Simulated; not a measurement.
# Nudged elastic band of C (part 3 of 3)

C (defect cell, 29 atoms in the cell); DFT PBE, scalar-relativistic, plane waves, PAW, no spin polarisation; cutoff 420 eV, 4×4×4 k-mesh, Gaussian smearing of 0.1 eV. The structure derives from a Materials Project entry. It belongs to a series of runs on one base structure; here: climbing-image band for the jump of C by 1.06 A.

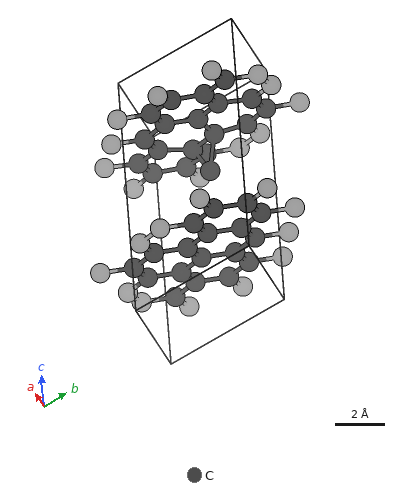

**Figure 1.** The structure as given in the input (ball-and-stick view of the cell of the calculation, seen at an oblique angle; neighbours outside the cell are drawn fainter). An atom can appear more than once, as a periodic image.

### Output, continued
```
--- NEB band (7 images, 16 band iterations, 691 SCF iterations) ---
  forward barrier  = 0.384510 eV
  backward barrier = 0.384510 eV
  lagrangian_above_aufbau_ev (what the smearing adds, to first order; not taken off the barriers): saddle image -0.000634 eV, end points -0.009584 and -0.009584 eV
  climbing image's point = of an order that was not read
  energies are F+E_penalty+E_count in eV, relative to image 0
  image     s (Å)  Δ vs image 0  max|band force component| (eV/Å)
      0    0.0000      0.000000                                 —
      1    0.9352      0.003922                          3.180e-3
  *   2    1.8704      0.384510                          3.708e-2
      3    3.6519      0.002695                          1.536e-2
      4    5.4342      0.021451                          7.449e-3
      5    7.2158      0.011071                          9.200e-4
      6    8.9970     -0.000000                                 —
  climbing-image geometry (image 2):
  cell:  # Å, volume = 316.2748 Å³
    - [-4.9330325265, -4.2721314856, 0.0]
    - [1.2332581316, -6.4081972285, 0.0]
    - [-1.2332581316, -3.5601095714, 8.5756686354]
  atoms:
    - { symbol: C, position: [0.8566730017200218, 0.9287531592378111, 0.7859729910532474] }
    - { symbol: C, position: [0.9805427026214988, 0.49805807234704697, 0.8031241292571389] }
    - { symbol: C, position: [0.5671466523663609, 0.784668988813898, 0.7881459033840635] }
    - { symbol: C, position: [0.7121531576220967, 0.35261939072683873, 0.7943103243962337] }
    - { symbol: C, position: [0.2936115651830251, 0.647111692982515, 0.768868107734528] }
    - { symbol: C, position: [0.43662962074099393, 0.21786014592839964, 0.7695140782098793] }
    - { symbol: C, position: [0.1434255843345364, 0.07254808684961078, 0.7803803172510747] }
    - { symbol: C, position: [0.5234652311314065, 0.5926090664262658, 0.7886191315483925] }
    - { symbol: C, position: [0.6698911361999911, 0.1628205317571536, 0.7868521571044098] }
    - { symbol: C, position: [0.22847456041532854, 0.4578385208685991, 0.773325577440034] }
    - { symbol: C, position: [0.3828941282494747, 0.026442118987404395, 0.7742780538087588] }
    - { symbol: C, position: [0.9438800624451502, 0.30631534334384347, 0.7968002571186324] }
    - { symbol: C, position: [0.09821712188921417, 0.8849267716278955, 0.7749037003180849] }
    - { symbol: C, position: [0.8027923500353624, 0.7339105505822294, 0.7954216692802207] }
    - { symbol: C, position: [0.9076122279594853, 0.11135562316727526, 0.2415658750757614] }
    - { symbol: C, position: [0.05067926676595687, 0.6827631971826373, 0.2413120608204235] }
    - { symbol: C, position: [0.6219983296139454, 0.9683623590500164, 0.2414010712318103] }
    - { symbol: C, position: [0.7648427110234556, 0.5400106197027614, 0.2412114511713633] }
    - { symbol: C, position: [0.336592345497767, 0.8257499961951424, 0.2407664420897288] }
    - { symbol: C, position: [0.479244415818111, 0.3970924084373404, 0.2412914547431736] }
    - { symbol: C, position: [0.19341953367886788, 0.25415038239334115, 0.2414790916179974] }
    - { symbol: C, position: [0.5745709589955885, 0.7780884093159643, 0.24088454705824813] }
    - { symbol: C, position: [0.7172304114536746, 0.34950270018564134, 0.24140713023840965] }
    - { symbol: C, position: [0.28887638778675423, 0.6352478140728768, 0.2410161113238106] }
    - { symbol: C, position: [0.43153833168217803, 0.20655351557001275, 0.24150399597994535] }
    - { symbol: C, position: [0.0028372830492989776, 0.4922988776699163, 0.2414460412062565] }
    - { symbol: C, position: [0.14595793047270586, 0.06366304624485558, 0.24122746220117453] }
    - { symbol: C, position: [0.8600445788649569, 0.9207948038647004, 0.24156058905762473] }
    - { symbol: C, position: [0.36471577328279203, 0.4931447737013453, 0.6106050144795754] }
```

### The last band as extended XYZ (Å, eV, eV/Å)
```
29
Lattice="-4.9330 -4.2721 0.0000 1.2333 -6.4082 0.0000 -1.2333 -3.5601 8.5757" Properties=species:S:1:pos:R:3:forces:R:3 image=0 energy=-7270.98224
C    -4.3360  -12.2812    6.7647   -0.0065  -0.0003   0.0009
C    -5.5443  -10.1167    6.7714   -0.0030  -0.0001   0.0006
C    -3.1194  -10.1315    6.8170   -0.0038   0.0072   0.0003
C    -4.3346   -8.0009    6.7902    0.0030  -0.0101  -0.0008
C    -1.8761   -8.0457    6.5138    0.0071   0.0002   0.0032
C    -3.1328   -5.8330    6.7394    0.0058   0.0074   0.0012
C    -1.8656   -3.7277    6.7807    0.0005   0.0048  -0.0007
C    -3.1341   -8.7272    6.7691   -0.0033  -0.0041  -0.0025
C    -4.3428   -6.5628    6.7655   -0.0037  -0.0014   0.0011
C    -1.8700   -6.5252    6.5184    0.0066   0.0025   0.0000
C    -3.1135   -4.4359    6.7811    0.0013   0.0035   0.0005
C    -5.5590   -8.7122    6.8184   -0.0005  -0.0085  -0.0015
C    -0.6132   -8.7388    6.7358   -0.0025  -0.0043  -0.0028
C    -4.3440  -10.8430    6.7905   -0.0044   0.0048  -0.0024
C    -4.3750   -5.5566    2.0620   -0.0032  -0.0027  -0.0001
C     0.5572   -5.5566    2.0607   -0.0016   0.0026  -0.0005
C    -1.9089   -9.8278    2.0577   -0.0002   0.0015   0.0006
C    -3.1415   -7.6927    2.0556   -0.0025  -0.0037   0.0012
C    -0.6763   -7.6927    2.0549    0.0021   0.0001   0.0007
C    -1.9090   -5.5567    2.0600    0.0025   0.0017   0.0000
C    -0.6757   -3.4204    2.0604    0.0027   0.0016  -0.0007
C    -1.9088   -8.4044    2.0514   -0.0025  -0.0034   0.0019
C    -3.1418   -6.2687    2.0598   -0.0021  -0.0001   0.0003
C    -0.6761   -6.2687    2.0589    0.0012   0.0028   0.0008
C    -1.9089   -4.1327    2.0607   -0.0013  -0.0009  -0.0005
C     0.5581   -4.1323    2.0593    0.0017  -0.0013   0.0004
C    -0.6762   -1.9961    2.0591    0.0037  -0.0001  -0.0007
C    -3.1420  -10.5405    2.0618    0.0002   0.0005  -0.0004
C    -1.8761   -7.2801    5.1926    0.0026  -0.0003  -0.0001
29
Lattice="-4.9330 -4.2721 0.0000 1.2333 -6.4082 0.0000 -1.2333 -3.5601 8.5757" Properties=species:S:1:pos:R:3:forces:R:3 image=1 energy=-7270.97831
C    -4.1642  -12.3156    6.7731   -0.0017   0.0004   0.0001
C    -5.3724  -10.1514    6.7786   -0.0023   0.0007  -0.0006
C    -2.9478  -10.1657    6.8252   -0.0006  -0.0003   0.0008
C    -4.1627   -8.0356    6.7985   -0.0024   0.0015  -0.0002
C    -1.7040   -8.0799    6.5238   -0.0026   0.0003  -0.0010
C    -2.9611   -5.8669    6.7514   -0.0020   0.0009   0.0011
C    -1.6937   -3.7619    6.7889   -0.0013   0.0012   0.0007
C    -2.9620   -8.7617    6.7779   -0.0019   0.0003   0.0007
C    -4.1710   -6.5971    6.7755   -0.0027   0.0010   0.0001
C    -1.6990   -6.5596    6.5289    0.0012   0.0010  -0.0019
C    -2.9417   -4.4699    6.7907   -0.0024   0.0018   0.0014
C    -5.3870   -8.7468    6.8256   -0.0013   0.0019  -0.0001
C    -0.4413   -8.7731    6.7436    0.0001   0.0022   0.0001
C    -4.1723  -10.8774    6.7980   -0.0014   0.0001  -0.0005
C    -4.5431   -5.5163    2.0532    0.0013  -0.0006   0.0002
C     0.3891   -5.5164    2.0497    0.0013  -0.0010  -0.0001
C    -2.0768   -9.7876    2.0488    0.0013  -0.0008  -0.0002
C    -3.3093   -7.6526    2.0490    0.0014  -0.0007  -0.0001
C    -0.8441   -7.6523    2.0412    0.0015  -0.0005  -0.0002
C    -2.0766   -5.5165    2.0511    0.0016  -0.0009  -0.0001
C    -0.8436   -3.3800    2.0512    0.0013  -0.0007   0.0001
C    -2.0764   -8.3642    2.0417    0.0014  -0.0003  -0.0001
C    -3.3097   -6.2285    2.0532    0.0014  -0.0004   0.0000
C    -0.8439   -6.2286    2.0459    0.0012  -0.0007  -0.0001
C    -2.0768   -4.0924    2.0519    0.0014  -0.0005   0.0001
C     0.3901   -4.0921    2.0512    0.0013  -0.0003   0.0001
C    -0.8442   -1.9557    2.0478    0.0012  -0.0004  -0.0002
C    -3.3099  -10.5003    2.0522    0.0013  -0.0007   0.0001
C    -1.7162   -7.3128    5.2030    0.0026  -0.0045   0.0002
29
Lattice="-4.9330 -4.2721 0.0000 1.2333 -6.4082 0.0000 -1.2333 -3.5601 8.5757" Properties=species:S:1:pos:R:3:forces:R:3 image=2 energy=-7270.59772
C    -4.0499  -12.4096    6.7402   -0.0011  -0.0178  -0.0089
C    -5.2133  -10.2399    6.8873   -0.0250   0.0000  -0.0003
C    -2.8020  -10.2571    6.7589    0.0143  -0.0028   0.0015
C    -4.0578   -8.1299    6.8117   -0.0016   0.0216  -0.0008
C    -1.5986   -8.1384    6.5936    0.0248  -0.0214   0.0252
C    -2.8342   -6.0010    6.5991   -0.0195   0.0241   0.0191
C    -1.5805   -3.8559    6.6923   -0.0033   0.0070  -0.0069
C    -2.8240   -8.8414    6.7629    0.0041  -0.0035   0.0005
C    -4.0742   -6.7065    6.7478    0.0077  -0.0127   0.0024
C    -1.5161   -6.6631    6.6318    0.0136  -0.0431  -0.0302
C    -2.8111   -4.5617    6.6400   -0.0020   0.0253   0.0151
C    -5.2611   -8.8320    6.8331   -0.0157   0.0098  -0.0033
C    -0.3488   -8.8491    6.6453   -0.0025   0.0054   0.0076
C    -4.0361  -10.9645    6.8213    0.0044  -0.0093  -0.0031
C    -4.6379   -5.4510    2.0716    0.0022  -0.0011   0.0004
C     0.2944   -5.4509    2.0694    0.0008  -0.0017   0.0006
C    -2.1718   -9.7221    2.0702    0.0015  -0.0038  -0.0004
C    -3.4045   -7.5867    2.0685   -0.0020   0.0021  -0.0012
C    -0.9390   -7.5867    2.0647    0.0021   0.0016   0.0013
C    -2.1720   -5.4511    2.0692   -0.0005  -0.0013  -0.0012
C    -0.9385   -3.3147    2.0708    0.0013  -0.0010   0.0004
C    -2.1719   -8.2984    2.0657    0.0001  -0.0003   0.0023
C    -3.4048   -6.1632    2.0702   -0.0002  -0.0011  -0.0026
C    -0.9388   -6.1630    2.0669    0.0006  -0.0012   0.0003
C    -2.1719   -4.0270    2.0711    0.0001  -0.0008  -0.0002
C     0.2954   -4.0264    2.0706    0.0014   0.0009  -0.0003
C    -0.9390   -1.8903    2.0687    0.0023  -0.0007   0.0006
C    -3.4050  -10.4348    2.0715    0.0013  -0.0022   0.0001
C    -1.9440   -6.8921    5.2363   -0.0095   0.0279  -0.0182
29
Lattice="-4.9330 -4.2721 0.0000 1.2333 -6.4082 0.0000 -1.2333 -3.5601 8.5757" Properties=species:S:1:pos:R:3:forces:R:3 image=3 energy=-7270.97954
C    -4.0651  -12.7271    6.7639    0.0010  -0.0019   0.0005
C    -5.2549  -10.5774    6.7209    0.0016  -0.0033   0.0035
C    -2.8179  -10.5752    6.8025    0.0002   0.0013  -0.0007
C    -4.0711   -8.4470    6.7475   -0.0004  -0.0005   0.0011
C    -1.5926   -8.4829    6.7544   -0.0016   0.0018  -0.0041
C    -2.8666   -6.2858    6.5000   -0.0036  -0.0135   0.0033
C    -1.5986   -4.1800    6.7751   -0.0007   0.0017  -0.0001
C    -2.8215   -9.1591    6.7741   -0.0026   0.0016   0.0002
C    -4.0978   -7.0340    6.7193   -0.0052   0.0057   0.0041
C    -1.5531   -7.0530    6.4992   -0.0003   0.0133   0.0036
C    -2.8277   -4.8562    6.7564    0.0008   0.0000  -0.0044
C    -5.2819   -9.1644    6.7483   -0.0013   0.0045   0.0011
C    -0.3690   -9.1721    6.8020   -0.0025  -0.0004  -0.0011
C    -4.0545  -11.2925    6.7644   -0.0013   0.0045   0.0008
C    -4.5848   -5.1382    2.0772    0.0004  -0.0011  -0.0006
C     0.3474   -5.1382    2.0788    0.0011  -0.0011  -0.0004
C    -2.1186   -9.4095    2.0769    0.0006  -0.0006  -0.0002
C    -3.3518   -7.2736    2.0725    0.0011  -0.0013  -0.0003
C    -0.8857   -7.2740    2.0739    0.0009  -0.0010   0.0001
C    -2.1192   -5.1384    2.0760    0.0013  -0.0014  -0.0007
C    -0.8855   -3.0018    2.0778    0.0008  -0.0007  -0.0006
C    -2.1185   -7.9857    2.0732    0.0004  -0.0011  -0.0002
C    -3.3520   -5.8502    2.0727    0.0012  -0.0013   0.0001
C    -0.8858   -5.8505    2.0769    0.0005  -0.0007  -0.0005
C    -2.1190   -3.7144    2.0776    0.0011  -0.0009  -0.0005
C     0.3482   -3.7137    2.0764    0.0013  -0.0012  -0.0003
C    -0.8860   -1.5776    2.0769    0.0009  -0.0013  -0.0005
C    -3.3520  -10.1222    2.0794    0.0006  -0.0008  -0.0005
C    -2.2065   -6.6637    5.1768    0.0039  -0.0007  -0.0031
29
Lattice="-4.9330 -4.2721 0.0000 1.2333 -6.4082 0.0000 -1.2333 -3.5601 8.5757" Properties=species:S:1:pos:R:3:forces:R:3 image=4 energy=-7270.96079
C    -3.9118  -12.4946    6.7829   -0.0012  -0.0015   0.0022
C    -5.1114  -10.3876    6.8311   -0.0029   0.0022  -0.0001
C    -2.6418  -10.3658    6.7788    0.0000   0.0016  -0.0002
C    -3.8950   -8.2762    6.7541    0.0047   0.0021  -0.0028
C    -1.4160   -8.2328    6.8038   -0.0013   0.0004   0.0005
C    -2.6063   -6.0809    6.5355   -0.0006  -0.0033  -0.0045
C    -1.4184   -3.9589    6.7948   -0.0003   0.0006  -0.0002
C    -2.6577   -8.9591    6.7796   -0.0013  -0.0017  -0.0003
C    -3.9258   -6.8363    6.5331   -0.0049   0.0076   0.0030
C    -1.3874   -6.8301    6.7862    0.0046   0.0021   0.0025
C    -2.6379   -4.6408    6.7529    0.0007   0.0024  -0.0003
C    -5.1143   -8.9580    6.7955   -0.0020  -0.0014   0.0001
C    -0.1878   -8.9373    6.8298    0.0002  -0.0026   0.0005
C    -3.8832  -11.0921    6.8027   -0.0013   0.0022   0.0002
C    -4.6708   -5.3604    2.0393    0.0005  -0.0006   0.0000
C     0.2614   -5.3597    2.0484    0.0003  -0.0006  -0.0001
C    -2.2052   -9.6317    2.0460    0.0001  -0.0007  -0.0001
C    -3.4383   -7.4952    2.0345    0.0002  -0.0006  -0.0001
C    -0.9719   -7.4957    2.0478    0.0001  -0.0005  -0.0001
C    -2.2057   -5.3603    2.0368    0.0003  -0.0009   0.0000
C    -0.9716   -3.2239    2.0464    0.0006  -0.0009  -0.0001
C    -2.2056   -8.2073    2.0439    0.0001  -0.0007  -0.0001
C    -3.4383   -6.0721    2.0293    0.0005  -0.0008  -0.0001
C    -0.9724   -6.0714    2.0459   -0.0001  -0.0007  -0.0001
C    -2.2051   -3.9363    2.0443    0.0002  -0.0010  -0.0001
C     0.2622   -3.9352    2.0433    0.0005  -0.0005  -0.0001
C    -0.9717   -1.7995    2.0465    0.0005  -0.0007  -0.0001
C    -3.4382  -10.3443    2.0461    0.0006  -0.0008  -0.0001
C    -3.2614   -6.4648    5.2116    0.0011  -0.0007   0.0004
29
Lattice="-4.9330 -4.2721 0.0000 1.2333 -6.4082 0.0000 -1.2333 -3.5601 8.5757" Properties=species:S:1:pos:R:3:forces:R:3 image=5 energy=-7270.97116
C    -3.5856  -12.4910    6.7640    0.0018   0.0002   0.0001
C    -4.7853  -10.3840    6.8150    0.0017   0.0003   0.0001
C    -2.3157  -10.3625    6.7607    0.0019   0.0001   0.0000
C    -3.5688   -8.2727    6.7368    0.0020   0.0002  -0.0002
C    -1.0897   -8.2293    6.7874    0.0017   0.0003   0.0000
C    -2.2799   -6.0778    6.5162    0.0019  -0.0009  -0.0006
C    -1.0924   -3.9556    6.7770    0.0019   0.0001   0.0000
C    -2.3316   -8.9555    6.7626    0.0018   0.0000   0.0001
C    -3.5997   -6.8330    6.5131    0.0014   0.0007   0.0008
C    -1.0611   -6.8264    6.7700    0.0020   0.0002   0.0003
C    -2.3119   -4.6376    6.7334    0.0016   0.0001  -0.0002
C    -4.7884   -8.9545    6.7785    0.0017   0.0002  -0.0001
C     0.1385   -8.9339    6.8125    0.0019  -0.0001   0.0001
C    -3.5570  -11.0887    6.7853    0.0020   0.0001   0.0000
C    -5.0054   -5.3598    2.0604   -0.0019  -0.0001   0.0001
C    -0.0733   -5.3594    2.0652   -0.0018   0.0000   0.0000
C    -2.5396   -9.6311    2.0651   -0.0020  -0.0002   0.0000
C    -3.7728   -7.4948    2.0574   -0.0020  -0.0001   0.0001
C    -1.3065   -7.4948    2.0655   -0.0020  -0.0002   0.0000
C    -2.5397   -5.3596    2.0554   -0.0020  -0.0002   0.0000
C    -1.3062   -3.2234    2.0641   -0.0019  -0.0001   0.0000
C    -2.5400   -8.2068    2.0643   -0.0019  -0.0002   0.0001
C    -3.7726   -6.0716    2.0534   -0.0019   0.0000   0.0001
C    -1.3068   -6.0709    2.0614   -0.0020  -0.0001   0.0001
C    -2.5395   -3.9358    2.0615   -0.0020  -0.0001   0.0000
C    -0.0724   -3.9348    2.0627   -0.0019  -0.0001   0.0001
C    -1.3064   -1.7989    2.0648   -0.0019  -0.0001   0.0000
C    -3.7728  -10.3435    2.0653   -0.0018  -0.0001   0.0000
C    -2.9298   -6.4703    5.1917    0.0017   0.0004  -0.0002
29
Lattice="-4.9330 -4.2721 0.0000 1.2333 -6.4082 0.0000 -1.2333 -3.5601 8.5757" Properties=species:S:1:pos:R:3:forces:R:3 image=6 energy=-7270.98224
C    -3.2656  -12.5595    6.7714    0.0016  -0.0025   0.0006
C    -4.4652  -10.4522    6.8170   -0.0043  -0.0069   0.0003
C    -1.9953  -10.4309    6.7647    0.0035  -0.0055   0.0009
C    -3.2481   -8.3409    6.7394   -0.0093   0.0013   0.0012
C    -0.7698   -8.2976    6.7902    0.0072   0.0077  -0.0008
C    -1.9602   -6.1462    6.5138   -0.0037   0.0060   0.0032
C    -0.7720   -4.0239    6.7807   -0.0044  -0.0019  -0.0007
C    -2.0111   -9.0238    6.7655    0.0030  -0.0025   0.0011
C    -3.2800   -6.9011    6.5184   -0.0055   0.0045   0.0000
C    -0.7411   -6.8949    6.7691    0.0052  -0.0008  -0.0025
C    -1.9915   -4.7059    6.7358    0.0050   0.0000  -0.0028
C    -4.4677   -9.0227    6.7811   -0.0036  -0.0006   0.0005
C     0.4584   -9.0024    6.8184    0.0076   0.0038  -0.0015
C    -3.2368  -11.1569    6.7905   -0.0020  -0.0062  -0.0024
C    -5.3325   -5.2834    2.0607   -0.0014  -0.0026  -0.0005
C    -0.4004   -5.2835    2.0577   -0.0012  -0.0010   0.0006
C    -2.8664   -9.5549    2.0620    0.0039  -0.0014  -0.0001
C    -4.0993   -7.4192    2.0600   -0.0027   0.0013   0.0000
C    -1.6332   -7.4185    2.0556    0.0045  -0.0003   0.0012
C    -2.8658   -5.2836    2.0549   -0.0012   0.0017   0.0007
C    -1.6331   -3.1471    2.0604   -0.0028   0.0016  -0.0007
C    -2.8663   -8.1307    2.0598    0.0012  -0.0018   0.0003
C    -4.0992   -5.9955    2.0589   -0.0031  -0.0004   0.0008
C    -1.6332   -5.9952    2.0514    0.0042  -0.0004   0.0019
C    -2.8663   -3.8597    2.0591   -0.0018   0.0033  -0.0007
C    -0.3995   -3.8590    2.0607    0.0014  -0.0007  -0.0005
C    -1.6334   -1.7226    2.0593    0.0003   0.0021   0.0004
C    -4.0997  -10.2672    2.0618   -0.0006  -0.0001  -0.0004
C    -2.6233   -6.5290    5.1926   -0.0010   0.0024  -0.0001
```

Run time: the PBE path search behind this (29 atoms in its input) took 35 min (wall time) on 4 threads of virtual AMD Turin (Zen 5), with a peak memory of 4.4 GiB. Launch command: `dft run input.yaml --threads 4 --pin off --max-ram 10240MiB --backend cpu --events-out ev --progress --plain --runs-dir out`. The host was shared, so the time is rough. The program was a development build.
